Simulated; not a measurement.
Ge2Pt: several calculations on one system

**1. Relaxation**

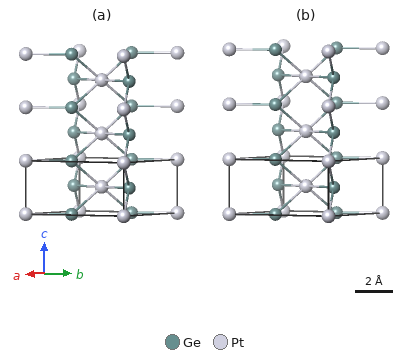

The structure of a crystal of Ge2Pt (set up in Pnnm) before (left) and after (right) a relaxation, at one scale.

Style: ball-and-stick. Shown: the cell of the calculation, repeated 1 × 1 × 3 with one cell outlined, from a free direction.

Method: DFT PBE, scalar-relativistic, plane waves, PAW.

The input:
```yaml
crystal:
  lattice:
    - [5.779, 0.0, 0.0]
    - [0.0, 6.197, 0.0]
    - [0.0, 0.0, 2.914]
  atoms:
    - { symbol: Ge, position: [0.17, 0.625, 0.0] }
    - { symbol: Ge, position: [0.83, 0.375, 0.0] }
    - { symbol: Ge, position: [0.33, 0.125, 0.5] }
    - { symbol: Ge, position: [0.67, 0.875, 0.5] }
    - { symbol: Pt, position: [0.0, 0.0, 0.0] }
    - { symbol: Pt, position: [0.5, 0.5, 0.5] }
basis:
  ecutwfc: 420
kpoints:
  mp_grid: { grid: [6, 6, 12] }
hamiltonian:
  xc: pbe
scf:
  occupations: { method: gaussian, width: 0.1 }
output:
  forces: true
  stress: true
  eigenvalues: true
  write_density: true
  write_potential: true
  elf: true
  volumetric_format: npy
relax:
  adjacent_minimum: "off"
  f_tol: 0.005
  max_steps: 80
  cell: { stress_tol: 0.05 }
```

Launched with:
```bash
dft run input.yaml --threads 2 --pin off --max-ram 5120MiB --backend cpu --events-out ev --progress --plain --runs-dir out
```

> Summarise the run.

After 5 accepted moves (6 points after the start) the energy has fallen by 18.2 meV per atom. The largest force component goes from 0.31 to 0.00093 eV/Å. Pressure: 6.47 GPa at the start and 0.00 GPa at the end. The SCF was repeated once at an unchanged geometry on a basis and grid sized afresh for the cell, which shifted the energy by 0.3 meV per atom at most. The largest moves relative to the cell, 0.017 Å, are those of Ge1, Ge2, Ge3 and Ge4. Ge3 goes along [1 3 0]. Pt stays in place. Cell: a 5.779 → 5.825 Å (+0.8 %), b 6.197 → 6.273 Å (+1.2 %), c 2.914 → 2.998 Å (+2.9 %). Volume +5.0 %. Near-neighbour distances that change, for instance: Ge1–Pt6 2.522 → 2.569 Å, Ge1–Ge2 2.502 → 2.541 Å, Ge1–Pt5 2.523 → 2.535 Å. The space group stays Pnnm (No. 58). Cost: 36 s on 2 threads of AMD EPYC 9R45 96-Core Processor (Zen 5), with other jobs on the host, peak memory 0.83 GiB.

**2. Relaxation**

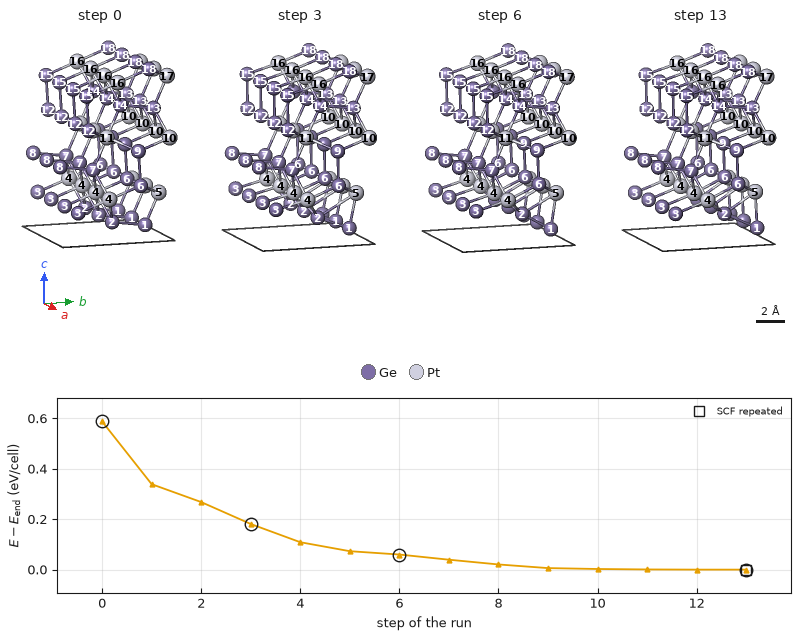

Frames of a relaxation of a slab of composition Ge₂Pt (cut from the Pnnm phase), marked on the history of the run. The picture is a ball-and-stick view of the 3 × 1 repeat of the cell, outlined in the plane, without the vacuum (origin shifted), seen slightly off an axis.

Case: (1 1 0) slab, atoms relaxed. The slab is the (1 1 0) face of Ge2Pt.

The calculation used DFT PBE, scalar-relativistic, plane waves, PAW.

Input file:
```yaml
crystal:
  lattice:
    - [2.9980981541, 0.0, 0.0]
    - [0.0, 8.5603034253, 0.0]
    - [0.0, 0.0, 26.7154296779]
  atoms:
    - { symbol: Ge, position: [0.5, 0.9154305215, 0.2807366413] }
    - { symbol: Ge, position: [0.5, 0.6215626341, 0.2940370769] }
    - { symbol: Ge, position: [0.0, 0.2586702232, 0.3348312205] }
    - { symbol: Pt, position: [0.0, 0.5369931557, 0.3672736693] }
    - { symbol: Pt, position: [0.5, 0.0369931557, 0.3672736693] }
    - { symbol: Ge, position: [0.0, 0.8153160881, 0.3997161181] }
    - { symbol: Ge, position: [0.5, 0.4524236772, 0.4405102616] }
    - { symbol: Ge, position: [0.5, 0.1585557898, 0.4538106972] }
    - { symbol: Ge, position: [0.0, 0.7956633789, 0.4946048408] }
    - { symbol: Pt, position: [0.0, 0.0739863113, 0.5270472896] }
    - { symbol: Pt, position: [0.5, 0.5739863113, 0.5270472896] }
    - { symbol: Ge, position: [0.0, 0.3523092438, 0.5594897384] }
    - { symbol: Ge, position: [0.5, 0.9894168328, 0.6002838819] }
    - { symbol: Ge, position: [0.5, 0.6955489455, 0.6135843175] }
    - { symbol: Ge, position: [0.0, 0.3326565345, 0.654378461] }
    - { symbol: Pt, position: [0.0, 0.610979467, 0.6868209098] }
    - { symbol: Pt, position: [0.5, 0.110979467, 0.6868209098] }
    - { symbol: Ge, position: [0.0, 0.8893023994, 0.7192633587] }
basis:
  ecutwfc: 420
kpoints:
  mp_grid: { grid: [12, 4, 1] }
hamiltonian:
  xc: pbe
scf:
  occupations: { method: gaussian, width: 0.1 }
output:
  forces: true
  eigenvalues: true
relax:
  adjacent_minimum: "off"
  f_tol: 0.02
  max_steps: 60
efield:
  axis: 3
  dipole_correction: true
  ramp_width: 0.04
```

Launched with:
```bash
dft run input.yaml --threads 2 --pin off --max-ram 5120MiB --backend cpu --events-out ev --progress --plain --runs-dir out
```

### Describe the path.

The energy falls by 0.588 eV per cell of the calculation in 12 accepted moves (13 points after the start). The largest force component goes from 0.69 to 0.015 eV/Å. 1 step only repeated the SCF at the same geometry. The largest move relative to the layer's centre is that of Ge2, 1.09 Å at 59° to the normal (+c side). Largest moves by element: Ge 1.09 Å, Pt 0.28 Å. The cell doesn't change. Among the contacts that change: Ge2–Pt5 4.059 → 2.774 Å, Ge1–Ge2 2.541 → 2.760 Å, Ge2–Pt4 2.569 → 2.701 Å, Ge1–Pt5 2.535 → 2.667 Å. Bond angles that change, for instance: Ge2–Ge1–Pt5 106.2° → 61.4°, Ge1–Ge2–Pt4 112.7° → 144.7°, Ge1–Pt5–Ge8 180.0° → 149.6°. Cost: 8.6 min on 2 threads of AMD EPYC 9R45 96-Core Processor (Zen 5) (shared host), peak memory 2.7 GiB. Energy changes below include the shifts from bases selected anew. From step 0 to 3: Ge2 moves most (0.51 Å), energy −0.407 eV per cell of the calculation. From step 3 to 6: Ge2 moves most (0.43 Å), energy −0.121 eV per cell of the calculation. From step 6 to 13: Ge1 moves most (0.48 Å), energy −59.9 meV per cell of the calculation.

| step | E − E(0), meV/atom | largest force component, eV/Å | note |
| --- | --- | --- | --- |
| 0 | 0.00 | 0.6885 |  |
| 1 | -13.83 | 0.3326 |  |
| 2 | -17.77 | 0.3600 |  |
| 3 | -22.60 | 0.3533 |  |
| 4 | -26.62 | 0.2455 |  |
| 5 | -28.60 | 0.2996 |  |
| 6 | -29.34 | 0.1834 |  |
| 7 | -30.48 | 0.1702 |  |
| 8 | -31.52 | 0.2212 |  |
| 9 | -32.33 | 0.1263 |  |
| 10 | -32.52 | 0.0911 |  |
| 11 | -32.62 | 0.0431 |  |
| 12 | -32.66 | 0.0151 |  |
| 13 | -32.66 | 0.0151 | same geometry, SCF repeated |

**3. A change**

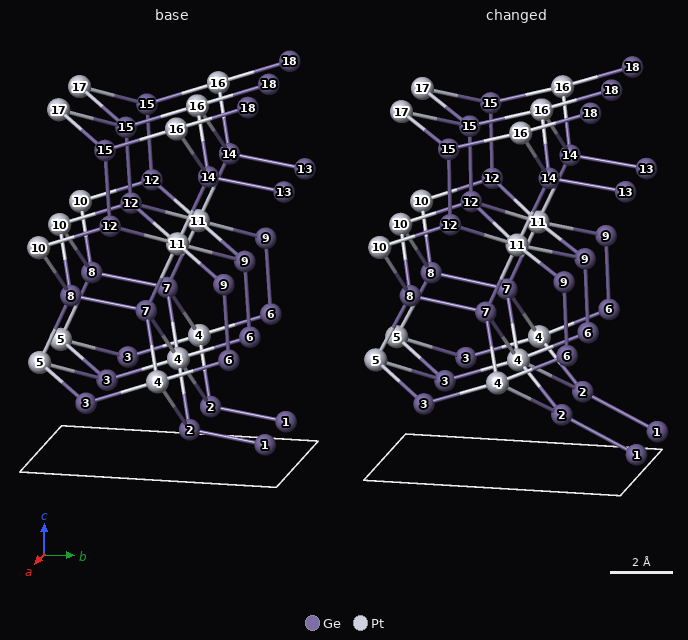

Left: a (1 1 0) slab of Ge2Pt as cut from the relaxed bulk. Right: the same structure after one change, at the same scale. The picture is a ball-and-stick view of the 2 × 1 repeat of the cell, outlined in the plane, without the vacuum, seen slightly off an axis.

Level of theory: DFT PBE, scalar-relativistic, plane waves, PAW. Set-up: plane-wave cutoff 420 eV; occupations gaussian; smearing width 0.1 eV; no spin polarisation. The k-mesh is chosen for each cell (12×4×8, 12×4×1).

The atoms of the slab are relaxed at the bulk's in-plane cell.

What does the change do?

Answer. The surface energy (mean of the two faces) falls from 1.23 to 1.04 J/m². The top spacing, between the Ge and Pt2 planes, goes from 0.87 to 0.77 Å (−11.0 %), the bottom one (Ge to Ge) from 0.36 to 1.19 Å (+235.4 %). The work function of the top face goes from 4.55 to 4.53 eV. The cell stays as it was. Ge2 moves most relative to the layer's centre: 1.09 Å at 59° to the normal (+c side). By element the largest moves are Ge 1.09 Å, Pt 0.28 Å. Among the bonded contacts that change: Ge–Pt 4.059 → 2.774 Å, Ge–Ge 2.541 → 2.475 to 2.760 Å, Ge–Pt 2.569 → 2.475 to 2.701 Å, Ge–Pt 2.535 → 2.467 to 2.667 Å.
